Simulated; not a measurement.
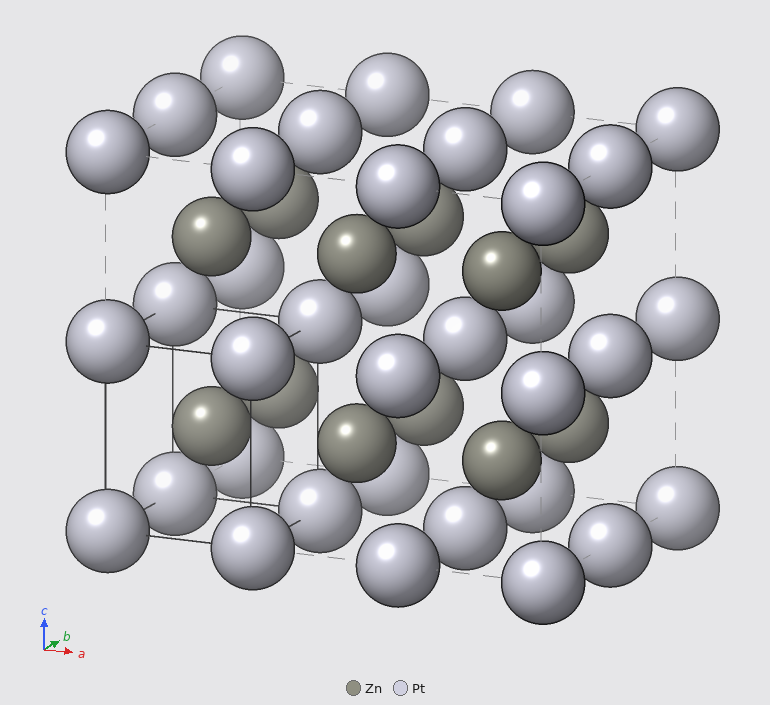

Spheres-only drawing of the structure, looking from a general direction. A block of 3×2×2 cells is shown, with one unit cell in solid outline. Cell: a = 2.864 Å, b = 2.864 Å, c = 3.510 Å, α = 90.00°, β = 90.00°, γ = 90.00°.

State composition, symmetry and coordination.

Formula: ZnPt. Strictly the space group is Pmm2 (No. 25, within 0.01 Å). It is a distorted form of a primitive tetragonal structure, space group P4/mmm (No. 123) within 0.25 Å: CuAu (L1₀) type. Cell content 1 Zn, 1 Pt; Z = 1. Zn is coordinated by eight Pt and four Zn in a distorted cuboctahedral arrangement (about 2.7 Å to Pt, 2.9 Å to Zn). Pt bonds to eight Zn and four Pt in a distorted cuboctahedral arrangement (about 2.7 Å to Zn, 2.9 Å to Pt).

Source of the structure: a structure as deposited in the Crystallography Open Database. The cell was then strained or its atoms displaced on purpose. It was run through an electronic-structure code as a DFT input.

Cost: the PBE single point behind this (2 atoms in its input) needed 14 s of wall time on one thread (processor not recorded). The program was a development build.
